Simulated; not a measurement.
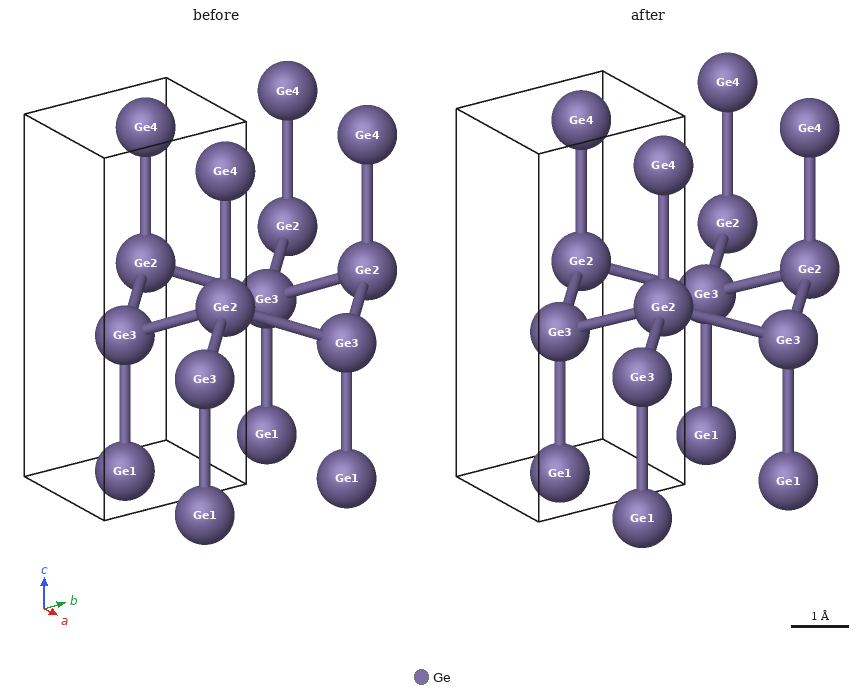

Left: a symmetric starting cell of Ge. Right: the same structure after one change, at the same scale. A ball-and-stick model of the cell of the calculation, repeated 2 × 2 × 1 with one cell outlined, seen slightly off an axis.

All numbers below come from DFT PBE, scalar-relativistic, plane waves, PAW. Settings: plane-wave cutoff 420 eV; k-point mesh 12 × 12 × 6; occupations gaussian; smearing width 0.1 eV; no spin polarisation.

Question: What distinguishes the right structure from the left one?

Answer: The cell is strained by +1.5 % along c and +3.0 % across it (volume +7.8 %) and atoms are displaced by 0.03 Å relative to the cell: Ge3 0.03 Å along +c. No relaxation follows. The starting cell wasn't computed here and needn't be at equilibrium, so pressure and forces aren't due to the change alone.

Question: What does the change do?

Answer: Some distances before and after: Ge–Ge 2.469 → 2.568 Å, Ge–Ge 2.453 → 2.503 Å. The space group stays P6_3/mmc (No. 194). The pressure is −1.6 GPa (not all of it need come from the change, since the unchanged cell can be under pressure at this level too). The largest forces, 0.41 eV/Å, act on Ge1, Ge2, Ge3 and Ge4; on Ge2 it points along +c. The forces point straight back along the displacements (cosine −1.00).

Cost: the PBE single point behind this (4 atoms in its input) needed 15 s of wall time on one thread (processor not recorded). Command: `dft run input.yaml --threads 1 --pin off --max-ram 1331MiB --backend cpu --events-out ev --progress --plain --runs-dir out`. The program was a development build.
